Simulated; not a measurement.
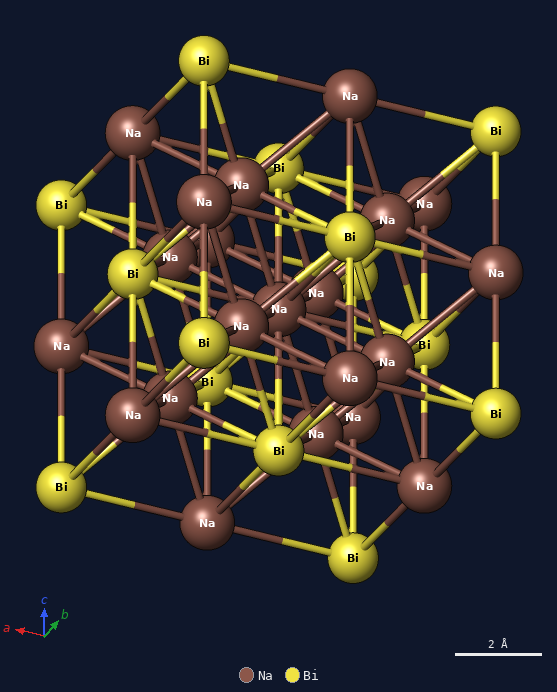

Reference structure: a symmetric starting cell of Na$_{3}$Bi. Style: ball-and-stick. Shown: the conventional cell (4 times the calculation's cell), from a free direction. Lengths and directions refer to the drawn axes.

All numbers below come from an electronic-structure code, DFT PBE, scalar-relativistic, plane waves, PAW. (plane-wave cutoff 420 eV; k-point mesh 10 × 10 × 10; occupations gaussian; smearing width 0.1 eV; no spin polarisation)

The variant: All lengths are scaled by −2.7 % (volume −7.8 %), the atoms keeping their fractional coordinates. No relaxation follows. The starting cell wasn't computed here and needn't be at equilibrium, so the pressure needn't be due to the change alone.

**What is the effect?**

The pressure is 3.0 GPa (not all of it need come from the change, since the unchanged cell can be under pressure at this level too). All forces vanish by symmetry. Near-neighbour distances before and after: Na–Na 3.795 → 3.694 Å, Bi–Na 3.795 → 3.694 Å, Bi–Na 3.287 → 3.199 Å, Na–Na 3.287 → 3.199 Å. The space group stays Fm-3m (No. 225).

Drawn alike, the variant:

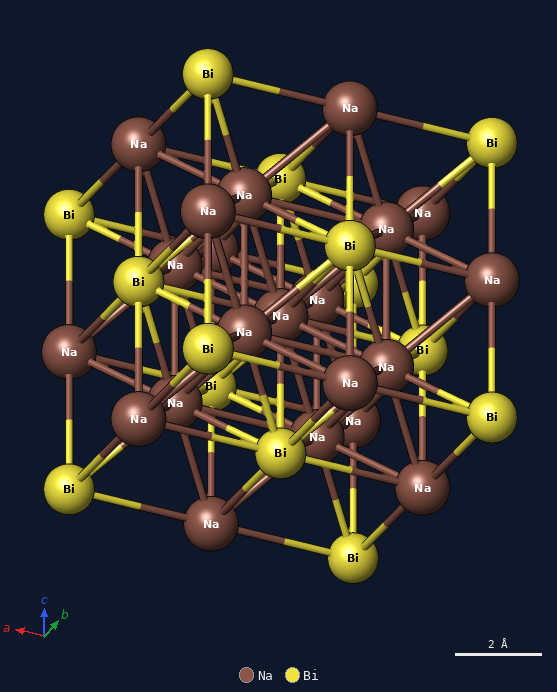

The PBE single point behind this (4 atoms in its input) took 6.8 s on one thread (processor not recorded). Command: `dft run input.yaml --threads 1 --pin off --max-ram 1331MiB --backend cpu --events-out ev --progress --plain --runs-dir out`. The program was a development build.
